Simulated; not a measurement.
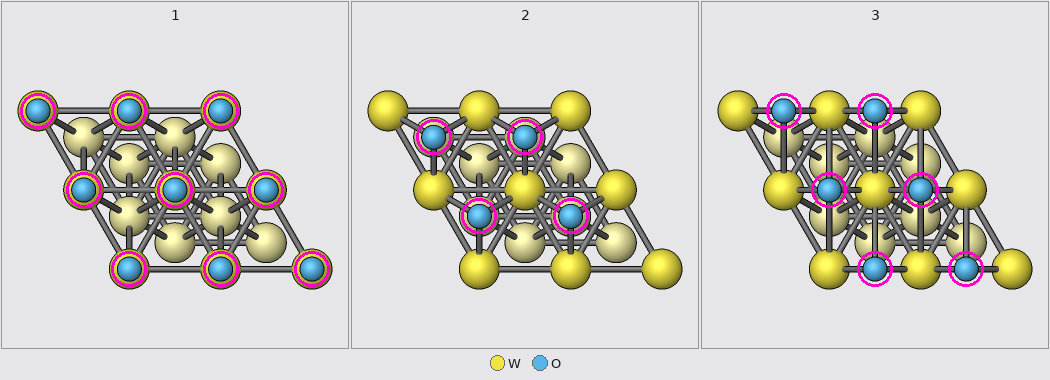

O on a W(111) slab cut from the Fm-3m phase, its upper half relaxed before the scan (3 atoms of substrate and one adsorbate in a 1 × 1 cell). O is moved over the surface cell; relaxed at each place: the height of the adsorbate's atoms; substrate rigid; the origin of the map has the adsorbate above W3. Places are given modulo a cell vector. The map is drawn in real space over the plane of the surface. The scan uses a 6 × 6 grid; 10 points were computed and 26 follow by symmetry. All energies are given in eV relative to the lowest grid point. With one adsorbate in each 1 × 1 cell, its nearest image is 2.9 Å away, so neighbouring adsorbates interact. The runs have no spin polarisation; a magnetic state may lie lower. Method: DFT PBE, scalar-relativistic, plane waves, PAW. Settings: cutoff 420 eV, k-mesh 9×9×1, gaussian smearing 0.1 eV, no spin polarisation.

The numbered pictures are structures from this grid. Rings mark the moved atoms.

> Which is the most stable, and how do the others follow?

2, at a threefold hollow over a second-layer W atom, (2/6, 4/6) of the cell vectors: 0.00 eV; 3, at a bridge site between two W atoms, (3/6, 0/6) of the cell vectors: 1.02 eV; 1, at the top site over a surface W atom, (0/6, 0/6) of the cell vectors: 1.66 eV.

The map, with the structures marked:

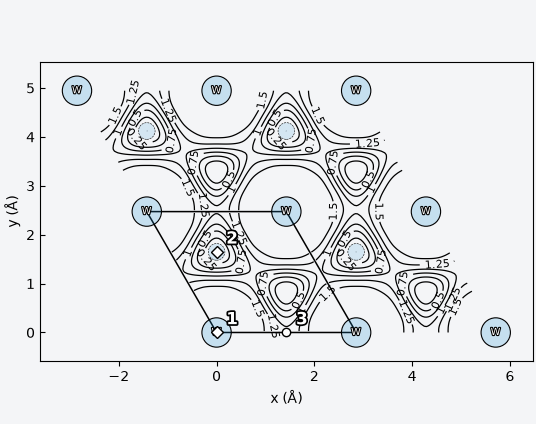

In the figure: contour lines labelled in eV, labelled circles for the atoms of the top layer and small ones for the second layer, the outline of one cell of the 2 × 2 shown. Between grid points the surface is interpolated.

PAW datasets: the set soft_1.

Timing: the run behind this (4 atoms in its input) took 17 min (wall time) on one thread of AMD EPYC 7571. The command was `dft run input.yaml --threads 1 --pin off --max-ram 3072MiB --backend cpu --events-out ev --progress --plain --runs-dir out`. The host was shared, and the program was a development build.
